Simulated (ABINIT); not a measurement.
Electronic-structure run, with input and output: AlN (part 2 of 4)

The same run, continued: AlN (P6₃mc, 4 atoms in the cell); Kohn-Sham DFT of a periodic cell, PBEsol, PseudoDojo NC SR PBEsol v0.4 stringent, no spin polarisation (ABINIT 10.8.3); cutoff 1142.88 eV, 10×10×6 k-mesh, fermi-dirac of 0.05 eV. The structure derives from an entry of the Crystallography Open Database.

Geometry of the input (Å; fractional positions):
```
3.1130  0.0000  0.0000
-1.5565  2.6959  0.0000
0.0000  0.0000  4.9810
Al 0.6667  0.3333  0.5000
Al 0.3333  0.6667  0.0000
N  0.6667  0.3333  0.8800
N  0.3333  0.6667  0.3800
```

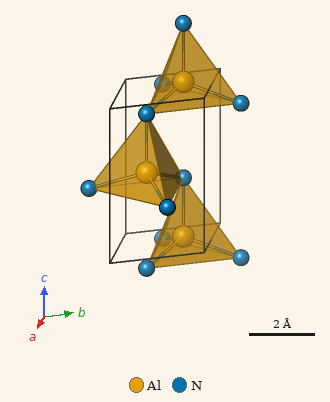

Fig. 1: The structure as given in the input (polyhedral view of the cell of the calculation, seen at an oblique angle; polyhedra are completed across the faces of the cell).

**What the program printed, continued**
```
--- !EnergyTerms
iteration_state     : {dtset: 1, }
comment             : Components of total free energy in Hartree
kinetic             :  1.63030815490682E+01
hartree             :  5.61181752829649E+00
xc                  : -8.41178884301242E+00
Ewald energy        : -2.17432241416936E+01
psp_core            :  6.74959782576930E-01
local_psp           : -1.66598594285000E+01
non_local_psp       : -1.30484645786596E+00
internal            : -2.55298600111303E+01
'-kT*entropy'       :  1.25327346604707E-15
total_energy        : -2.55298600111303E+01
total_energy_eV     : -6.94702881568691E+02
band_energy         :  3.70503345064261E-01
...

 Cartesian components of stress tensor (hartree/bohr^3)
  sigma(1 1)=  1.30843930E-05  sigma(3 2)=  0.00000000E+00
  sigma(2 2)=  1.30843930E-05  sigma(3 1)=  0.00000000E+00
  sigma(3 3)= -3.91522268E-05  sigma(2 1)=  0.00000000E+00

-Cartesian components of stress tensor (GPa)         [Pressure=  1.2733E-01 GPa]
- sigma(1 1)=  3.84956134E-01  sigma(3 2)=  0.00000000E+00
- sigma(2 2)=  3.84956132E-01  sigma(3 1)=  0.00000000E+00
- sigma(3 3)= -1.15189828E+00  sigma(2 1)=  0.00000000E+00

================================================================================
== DATASET  2 ==================================================================

--- !DatasetInfo
iteration_state: {dtset: 2, }
dimensions: {natom: 4, nkpt: 56, mband: 16, nsppol: 1, nspinor: 1, nspden: 1, mpw: 3702, }
cutoff_energies: {ecut:  42.0, pawecutdg:  -1.0, }
electrons: {nelect:   1.60000000E+01, charge:   0.00000000E+00, occopt:   3.00000000E+00, tsmear:   1.83747000E-03, }
meta: {optdriver: 0, ionmov: 0, optcell: 0, iscf: -2, paral_kgb: 0, }
...

 mkfilename : getden/=0, take file _DEN from output of DATASET   1.

 Real(R)+Recip(G) space primitive vectors, cartesian coordinates (Bohr,Bohr^-1):
 R(1)=  5.8827174  0.0000000  0.0000000  G(1)=  0.1699895  0.0981435  0.0000000
 R(2)= -2.9413587  5.0945827  0.0000000  G(2)=  0.0000000  0.1962869  0.0000000
 R(3)=  0.0000000  0.0000000  9.4127258  G(3)=  0.0000000  0.0000000  0.1062392
 Unit cell volume ucvol=  2.8209930E+02 bohr^3
 Angles (23,13,12)=  9.00000000E+01  9.00000000E+01  1.20000000E+02 degrees

 getcut: wavevector=  0.0000  0.0000  0.0000  ngfft=  36  36  60
         ecut(hartree)=     42.000   => boxcut(ratio)=   2.09766
--------------------------------------------------------------------------------

================================================================================
 Non-SCF case, kpt    1 (  0.00000  0.00000  0.00000), residuals and eigenvalues=
  6.68E-13  1.73E-13  5.87E-13  4.62E-13  3.65E-13  9.40E-14  4.64E-13  2.85E-13
  2.32E-13  7.10E-13  8.73E-13  8.56E-13  7.27E-13  6.43E-13  5.17E-13  7.95E-13
 -3.4058E-01 -2.6014E-01 -6.6128E-03  1.8471E-01  1.8471E-01  2.0884E-01
  2.0884E-01  2.1547E-01  3.6747E-01  4.5689E-01  6.0067E-01  6.2214E-01
  6.2214E-01  6.9537E-01  6.9583E-01  6.9583E-01
 Non-SCF case, kpt    2 (  0.05556  0.00000  0.00000), residuals and eigenvalues=
  1.79E-13  6.65E-13  7.21E-13  6.78E-13  9.77E-13  7.12E-13  2.46E-13  1.62E-13
  4.65E-13  8.87E-13  6.24E-13  5.86E-13  3.21E-13  8.04E-13  3.70E-11  1.64E-11
 -3.3912E-01 -2.5930E-01 -4.8766E-03  1.7765E-01  1.8268E-01  2.0148E-01
  2.0868E-01  2.1490E-01  3.7486E-01  4.6326E-01  5.9465E-01  6.1084E-01
  6.2636E-01  6.9012E-01  6.9752E-01  6.9752E-01
 Non-SCF case, kpt    3 (  0.11111  0.00000  0.00000), residuals and eigenvalues=
  6.72E-13  4.33E-13  7.78E-13  2.24E-13  4.34E-13  3.02E-13  4.74E-13  3.96E-13
  4.03E-13  3.29E-13  9.26E-13  4.21E-13  8.43E-13  5.20E-13  2.13E-10  1.58E-09
 -3.3477E-01 -2.5688E-01  2.9399E-04  1.5844E-01  1.7731E-01  1.8359E-01
  2.0785E-01  2.1288E-01  3.9291E-01  4.7930E-01  5.7681E-01  5.8765E-01
  6.3858E-01  6.7752E-01  6.9049E-01  6.9572E-01
 Non-SCF case, kpt    4 (  0.16667  0.00000  0.00000), residuals and eigenvalues=
  2.27E-13  6.07E-13  6.99E-13  9.17E-13  2.94E-13  7.33E-13  1.88E-13  2.79E-13
  3.62E-13  3.70E-13  7.52E-13  4.49E-13  6.68E-13  7.93E-13  8.17E-13  2.04E-12
 -3.2771E-01 -2.5317E-01  8.7798E-03  1.3182E-01  1.6102E-01  1.7004E-01
  2.0593E-01  2.0911E-01  4.1452E-01  4.9581E-01  5.4854E-01  5.7112E-01
  6.5651E-01  6.6656E-01  6.6697E-01  6.8244E-01
 Non-SCF case, kpt    5 (  0.22222  0.00000  0.00000), residuals and eigenvalues=
  9.45E-14  5.10E-13  2.31E-13  6.23E-13  3.40E-13  3.02E-13  2.04E-13  2.85E-13
  2.98E-13  9.82E-13  4.10E-13  3.51E-13  7.28E-13  7.43E-13  3.57E-12  4.86E-10
 -3.1825E-01 -2.4870E-01  2.0358E-02  1.0263E-01  1.3716E-01  1.6214E-01
  2.0303E-01  2.0317E-01  4.3356E-01  4.9786E-01  5.1912E-01  5.7370E-01
  6.4592E-01  6.5821E-01  6.5970E-01  6.8759E-01
 Non-SCF case, kpt    6 (  0.27778  0.00000  0.00000), residuals and eigenvalues=
  1.54E-13  4.58E-13  4.23E-13  2.52E-13  1.73E-13  3.98E-13  3.60E-13  2.03E-13
  6.29E-13  6.73E-13  2.55E-13  6.40E-13  5.06E-13  9.62E-13  2.61E-11  6.13E-07
 -3.0688E-01 -2.4424E-01  3.4655E-02  7.4377E-02  1.1409E-01  1.5457E-01
  1.9458E-01  1.9964E-01  4.4334E-01  4.8074E-01  5.0371E-01  5.8741E-01
  6.3607E-01  6.4329E-01  6.5658E-01  7.1393E-01
 Non-SCF case, kpt    7 (  0.33333  0.00000  0.00000), residuals and eigenvalues=
  8.84E-13  6.46E-13  1.76E-13  1.13E-13  6.01E-13  4.83E-13  3.13E-13  9.86E-13
  4.05E-13  5.07E-13  3.25E-13  5.62E-13  4.69E-13  8.29E-13  6.55E-12  3.76E-06
 -2.9437E-01 -2.4081E-01  4.9376E-02  5.1290E-02  9.3536E-02  1.4805E-01
  1.8315E-01  1.9630E-01  4.4074E-01  4.5770E-01  5.0488E-01  5.9133E-01
  6.3029E-01  6.4511E-01  6.5727E-01  7.4036E-01
 Non-SCF case, kpt    8 (  0.38889  0.00000  0.00000), residuals and eigenvalues=
  3.67E-13  7.91E-13  5.84E-13  2.06E-13  2.37E-13  5.24E-13  5.51E-13  4.79E-13
  5.19E-13  2.55E-13  4.86E-13  6.93E-13  5.63E-13  4.71E-13  2.05E-12  7.19E-05
 -2.8193E-01 -2.3937E-01  3.0392E-02  6.8118E-02  7.7365E-02  1.4306E-01
  1.6946E-01  1.9354E-01  4.3314E-01  4.3962E-01  5.0968E-01  5.8985E-01
  6.2071E-01  6.5535E-01  6.6695E-01  7.6211E-01
 Non-SCF case, kpt    9 (  0.44444  0.00000  0.00000), residuals and eigenvalues=
  7.86E-13  1.60E-13  2.62E-13  1.30E-13  2.63E-13  7.90E-13  8.26E-13  3.12E-13
  6.17E-13  2.76E-13  4.18E-13  7.78E-13  5.83E-13  7.21E-13  7.77E-11  2.23E-05
 -2.7161E-01 -2.4016E-01  1.8264E-02  6.5977E-02  8.4406E-02  1.3995E-01
  1.5594E-01  1.9173E-01  4.2705E-01  4.2850E-01  5.1253E-01  5.8962E-01
  6.1488E-01  6.5902E-01  6.7922E-01  7.7031E-01
 Non-SCF case, kpt   10 (  0.50000  0.00000  0.00000), residuals and eigenvalues=
  2.33E-13  6.42E-13  2.46E-13  6.57E-13  9.91E-13  5.55E-13  6.59E-13  1.91E-13
  7.29E-13  2.18E-13  8.84E-13  3.58E-13  6.38E-13  8.95E-13  6.97E-10  2.45E-06
 -2.6716E-01 -2.4122E-01  1.4128E-02  6.2276E-02  9.1693E-02  1.3889E-01
  1.4928E-01  1.9110E-01  4.2470E-01  4.2490E-01  5.1330E-01  5.8989E-01
  6.1293E-01  6.6047E-01  6.8368E-01  7.6821E-01
 Non-SCF case, kpt   11 (  0.46667  0.06667  0.00000), residuals and eigenvalues=
  3.16E-13  1.78E-13  2.05E-13  1.29E-13  9.19E-13  2.86E-13  2.45E-13  6.40E-13
  1.91E-13  3.32E-13  7.58E-13  5.68E-13  5.10E-13  3.07E-13  5.14E-13  1.37E-06
 -2.6615E-01 -2.4110E-01  1.5706E-02  6.3575E-02  9.3227E-02  1.3202E-01
  1.4891E-01  1.8506E-01  4.2339E-01  4.3453E-01  5.1768E-01  5.8856E-01
  6.1044E-01  6.5966E-01  6.8484E-01  7.7363E-01
 Non-SCF case, kpt   12 (  0.43333  0.13333  0.00000), residuals and eigenvalues=
  5.06E-13  2.18E-13  5.61E-13  6.80E-13  9.01E-13  3.96E-13  2.98E-13  8.47E-13
  2.92E-13  6.05E-13  5.54E-13  5.34E-13  7.63E-13  7.95E-13  1.87E-10  5.45E-05
 -2.6321E-01 -2.4094E-01  2.0266E-02  6.7266E-02  9.7769E-02  1.1494E-01
  1.4745E-01  1.6949E-01  4.1785E-01  4.5910E-01  5.3020E-01  5.8475E-01
  6.0798E-01  6.5727E-01  6.8692E-01  7.5971E-01
 Non-SCF case, kpt   13 (  0.40000  0.20000  0.00000), residuals and eigenvalues=
  1.71E-13  3.43E-13  8.59E-13  9.41E-13  4.59E-13  1.64E-13  1.87E-13  3.97E-13
  3.10E-13  5.77E-13  4.00E-13  3.83E-13  9.50E-13  8.07E-13  9.52E-13  1.15E-07
 -2.5867E-01 -2.4131E-01  2.7109E-02  7.2536E-02  9.4792E-02  1.0523E-01
  1.4359E-01  1.5035E-01  4.0836E-01  4.8871E-01  5.4631E-01  5.7917E-01
  6.1239E-01  6.5336E-01  6.8878E-01  7.4505E-01
 Non-SCF case, kpt   14 (  0.36667  0.26667  0.00000), residuals and eigenvalues=
  3.49E-13  5.25E-13  4.73E-13  8.31E-13  9.22E-13  1.46E-13  1.77E-13  3.77E-13
  8.19E-14  5.23E-13  6.85E-13  6.03E-13  7.48E-13  8.78E-13  2.32E-11  2.54E-07
 -2.5309E-01 -2.4308E-01  3.4117E-02  7.7085E-02  7.9302E-02  1.1516E-01
  1.3200E-01  1.3829E-01  3.9942E-01  5.1146E-01  5.5952E-01  5.7338E-01
  6.2431E-01  6.4720E-01  6.9096E-01  7.3940E-01
 Non-SCF case, kpt   15 (  0.33333  0.33333  0.00000), residuals and eigenvalues=
  7.87E-13  1.14E-13  2.74E-13  5.40E-13  8.07E-13  9.78E-13  3.04E-13  2.32E-13
  2.18E-13  5.17E-13  7.54E-13  7.56E-13  2.73E-13  4.37E-13  2.38E-08  3.34E-13
 -2.4725E-01 -2.4725E-01  3.6866E-02  7.6255E-02  7.6255E-02  1.2547E-01
  1.2722E-01  1.2722E-01  3.9574E-01  5.1888E-01  5.6791E-01  5.6791E-01
  6.3741E-01  6.3741E-01  6.9303E-01  7.5003E-01
 Non-SCF case, kpt   16 (  0.30303  0.30303  0.00000), residuals and eigenvalues=
  7.93E-13  5.88E-14  5.91E-13  6.75E-13  4.55E-13  8.48E-13  4.44E-13  6.82E-13
  3.01E-13  3.14E-13  9.00E-13  6.64E-13  8.66E-13  4.76E-13  1.61E-11  7.43E-07
 -2.5370E-01 -2.4257E-01  3.6593E-02  7.0590E-02  8.4875E-02  1.1367E-01
  1.3019E-01  1.3952E-01  3.9913E-01  5.1495E-01  5.6057E-01  5.7204E-01
  6.2656E-01  6.4609E-01  6.8755E-01  7.4059E-01
 Non-SCF case, kpt   17 (  0.27273  0.27273  0.00000), residuals and eigenvalues=
  1.09E-13  4.95E-13  3.07E-13  3.84E-13  7.45E-13  1.11E-13  2.79E-13  2.83E-13
  5.61E-13  7.59E-13  6.72E-13  7.53E-13  4.24E-13  4.31E-13  9.09E-13  2.54E-07
 -2.6271E-01 -2.3926E-01  3.9413E-02  6.5806E-02  9.7579E-02  9.8779E-02
  1.4049E-01  1.5249E-01  4.0928E-01  5.0681E-01  5.4979E-01  5.7317E-01
  6.1683E-01  6.5238E-01  6.7152E-01  7.4461E-01
 Non-SCF case, kpt   18 (  0.24242  0.24242  0.00000), residuals and eigenvalues=
  4.34E-13  3.98E-13  2.82E-13  7.75E-14  6.06E-14  9.90E-13  2.40E-13  5.28E-13
  1.24E-13  4.83E-13  5.76E-13  3.97E-13  8.55E-13  9.22E-13  2.71E-11  1.32E-06
 -2.7376E-01 -2.3791E-01  4.7704E-02  6.5607E-02  8.0146E-02  1.1471E-01
  1.5295E-01  1.6549E-01  4.2552E-01  4.9742E-01  5.3747E-01  5.7129E-01
  6.1051E-01  6.5130E-01  6.6069E-01  7.5070E-01
 Non-SCF case, kpt   19 (  0.21212  0.21212  0.00000), residuals and eigenvalues=
  5.10E-14  5.71E-13  1.22E-13  7.88E-14  6.77E-13  2.30E-13  8.69E-13  6.92E-13
  5.34E-13  4.30E-13  6.00E-13  8.01E-13  3.70E-13  3.40E-13  1.15E-09  1.42E-05
 -2.8596E-01 -2.3871E-01  6.1539E-02  6.2304E-02  7.1625E-02  1.3101E-01
  1.6577E-01  1.7779E-01  4.4677E-01  4.8659E-01  5.2745E-01  5.6561E-01
  6.0895E-01  6.3920E-01  6.6579E-01  7.4998E-01
 Non-SCF case, kpt   20 (  0.18182  0.18182  0.00000), residuals and eigenvalues=
  5.15E-14  6.58E-13  2.57E-13  3.17E-13  1.34E-13  4.91E-13  1.71E-13  2.67E-13
  4.06E-13  3.89E-13  8.88E-13  3.53E-13  5.40E-13  4.70E-13  2.96E-10  2.28E-05
 -2.9837E-01 -2.4138E-01  4.5641E-02  8.0164E-02  8.3259E-02  1.4648E-01
  1.7783E-01  1.8873E-01  4.7175E-01  4.7231E-01  5.2432E-01  5.5484E-01
  6.1289E-01  6.3526E-01  6.7127E-01  7.3771E-01
 Non-SCF case, kpt   21 (  0.15152  0.15152  0.00000), residuals and eigenvalues=
  9.93E-13  4.72E-13  5.47E-13  7.28E-13  2.67E-13  5.80E-13  4.59E-13  3.35E-13
  2.82E-13  7.62E-13  8.15E-13  2.57E-13  7.91E-13  5.98E-13  7.35E-09  2.17E-05
 -3.1012E-01 -2.4529E-01  3.0519E-02  1.0003E-01  1.0250E-01  1.6018E-01
  1.8834E-01  1.9783E-01  4.5418E-01  4.9872E-01  5.3005E-01  5.3960E-01
  6.2264E-01  6.4108E-01  6.7562E-01  7.1588E-01
 Non-SCF case, kpt   22 (  0.12121  0.12121  0.00000), residuals and eigenvalues=
  8.13E-13  1.28E-13  1.83E-13  3.48E-13  5.28E-13  1.53E-13  2.89E-13  6.88E-13
  3.45E-13  7.39E-13  6.75E-13  4.27E-13  5.40E-13  4.04E-13  2.59E-11  1.23E-07
 -3.2051E-01 -2.4969E-01  1.7561E-02  1.2038E-01  1.2719E-01  1.7157E-01
  1.9680E-01  2.0487E-01  4.3351E-01  5.1492E-01  5.3272E-01  5.4400E-01
  6.3800E-01  6.5410E-01  6.7411E-01  6.9698E-01
 Non-SCF case, kpt   23 (  0.09091  0.09091  0.00000), residuals and eigenvalues=
  3.62E-13  3.00E-13  4.68E-13  2.62E-13  9.80E-13  3.35E-13  4.63E-13  5.48E-13
  8.61E-13  7.70E-13  8.33E-13  4.35E-13  4.63E-13  7.43E-13  2.14E-11  2.73E-06
 -3.2906E-01 -2.5385E-01  7.1539E-03  1.4227E-01  1.5220E-01  1.8078E-01
  2.0299E-01  2.0991E-01  4.1171E-01  4.9714E-01  5.5705E-01  5.6462E-01
  6.5475E-01  6.5803E-01  6.7120E-01  7.0093E-01
 Non-SCF case, kpt   24 (  0.06061  0.06061  0.00000), residuals and eigenvalues=
  8.18E-13  2.69E-13  3.40E-13  2.26E-13  7.03E-13  8.95E-13  2.85E-13  6.06E-13
  3.90E-13  3.53E-13  7.80E-13  5.88E-13  6.56E-13  6.75E-13  2.56E-12  2.26E-06
 -3.3539E-01 -2.5722E-01 -4.4303E-04  1.6292E-01  1.7307E-01  1.8994E-01
  2.0687E-01  2.1319E-01  3.9070E-01  4.7758E-01  5.7988E-01  5.8915E-01
  6.3724E-01  6.7996E-01  6.8292E-01  7.1019E-01
 Non-SCF case, kpt   25 (  0.03030  0.03030  0.00000), residuals and eigenvalues=
  6.54E-13  9.47E-13  7.22E-13  3.76E-13  5.26E-13  3.61E-13  6.89E-13  2.40E-13
  1.85E-13  8.81E-13  5.00E-13  3.25E-13  9.04E-13  6.66E-13  1.06E-12  1.80E-12
 -3.3927E-01 -2.5939E-01 -5.0628E-03  1.7859E-01  1.8262E-01  2.0242E-01
  2.0858E-01  2.1497E-01  3.7411E-01  4.6260E-01  5.9530E-01  6.1191E-01
  6.2594E-01  6.9183E-01  6.9393E-01  6.9952E-01
 Non-SCF case, kpt   26 (  0.00000  0.00000  0.00000), residuals and eigenvalues=
  6.68E-13  1.73E-13  5.87E-13  4.62E-13  3.65E-13  9.40E-14  4.64E-13  2.85E-13
  2.32E-13  7.10E-13  8.73E-13  8.56E-13  7.27E-13  6.43E-13  5.17E-13  7.95E-13
 -3.4058E-01 -2.6014E-01 -6.6128E-03  1.8471E-01  1.8471E-01  2.0884E-01
  2.0884E-01  2.1547E-01  3.6747E-01  4.5689E-01  6.0067E-01  6.2214E-01
  6.2214E-01  6.9537E-01  6.9583E-01  6.9583E-01
 Non-SCF case, kpt   27 (  0.00000  0.00000  0.10000), residuals and eigenvalues=
  7.22E-13  5.10E-13  7.90E-13  6.35E-13  5.40E-13  6.09E-13  4.14E-13  5.81E-13
  1.02E-13  5.22E-13  6.15E-13  2.87E-13  4.67E-13  8.44E-13  1.00E-12  7.68E-13
```

Time and hardware: the PBEsol band structure behind this (4 atoms in its input) took 3.8 min of wall time on one thread of Arm Neoverse N1. The command was `abinit run.abi > log 2>&1`. The host was shared, so the time is rough.
